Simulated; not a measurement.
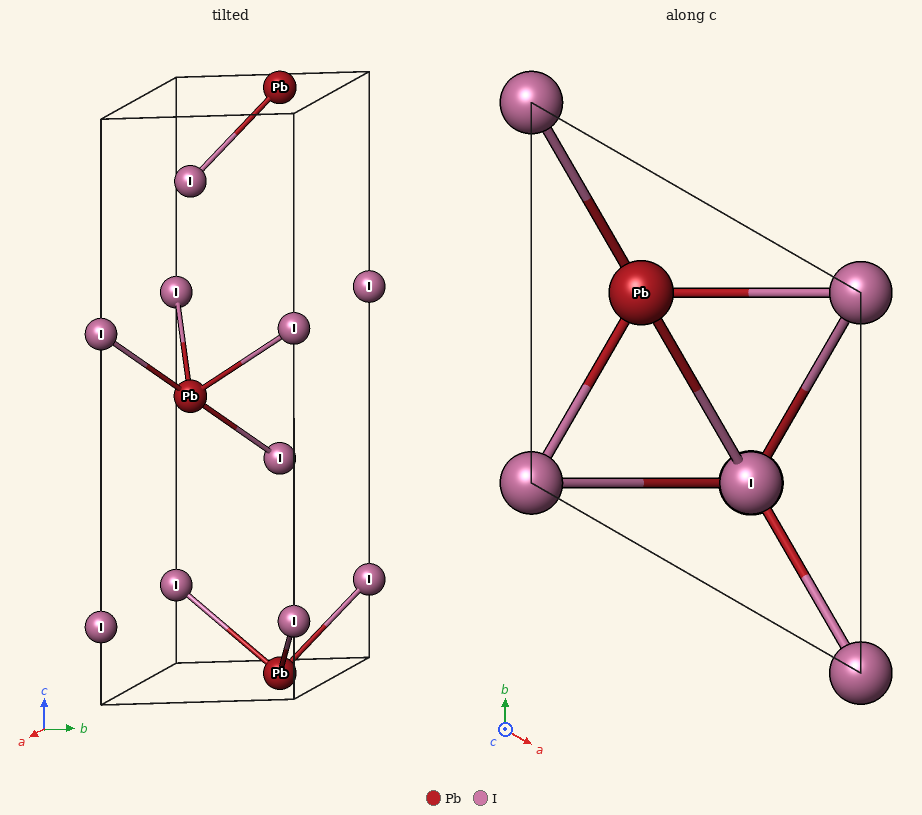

View slightly off an axis and along the c axis, drawn as a ball-and-stick model. The parallelepiped is the conventional unit cell.

PbI2, space group P6_3mc (No. 186), a = 4.561 Å, b = 4.561 Å, c = 14.130 Å, α = 90.00°, β = 90.00°, γ = 120.00°. The cell started as a structure as deposited in the Crystallography Open Database. Earlier steps of the study may have refined or changed the cell and positions. It went into a calculation with the program.

This one geometry was computed with an electronic-structure code (DFT, plane waves, PAW) at six levels of theory: r2SCAN, PBE0, dielectric-dependent PBE0 (fraction 1/eps_inf of PBE), Hartree-Fock, PBE with spin-orbit coupling and LDA.

Question: Which level gives the highest pressure at this volume, and what does that say about its equilibrium volume?

Answer: Highest: Hartree-Fock (4.3 GPa), which points to the largest equilibrium volume. Lowest, with the smallest volume: LDA (-1.5 GPa). Levels within 0.5 GPa of each other can't be told apart.

Question: How does the band gap change with the level of theory?

Answer: PBE with spin-orbit coupling: a gap of 1.44 eV, direct; LDA: a gap of 2.06 eV, direct; r2SCAN: a gap of 2.64 eV, direct; dielectric-dependent PBE0 (fraction 1/eps_inf of PBE): a gap of 3.12 eV, direct; PBE0: a gap of 3.58 eV, direct; Hartree-Fock: a gap of 8.09 eV, direct.

Question: Collect the results in a table.

Answer:
| level | cutoff (eV) | k-mesh of the run's cell | gap (eV) | pressure (GPa) |
| --- | --- | --- | --- | --- |
| r2SCAN | 500 | 6×6×2 | 2.64 | 0.7 |
| PBE0 | 420 | 6×6×2 | 3.58 | 0.7 |
| dielectric-dependent PBE0 (fraction 1/eps_inf of PBE) | 420 | 6×6×2 | 3.12 | 0.9 |
| Hartree-Fock | 420 | 6×6×2 | 8.09 | 4.3 |
| PBE with spin-orbit coupling | 420 | 6×6×2 | 1.44 | 1.3 |
| LDA | 420 | 6×6×2 | 2.06 | -1.5 |

Gaps are taken on the k-mesh, the band path or extra points of each run.

Cost: 6 timed runs behind this (inputs of 6 atoms) took 7.5 s to 2.5 min of wall time each (median 69 s), on 2 threads of AMD EPYC 7R13 (Zen 3), plus one NVIDIA H100 GPU for 4 of the runs. For example: LDA single point, 7.5 s on 2 threads; r2SCAN single point, 18 s on 2 threads; PBE0 single point, 2 min on one NVIDIA H100 GPU, with 2 threads. The times give a sense of scale, and aren't a controlled comparison. The hosts were shared, and the program was a development build.
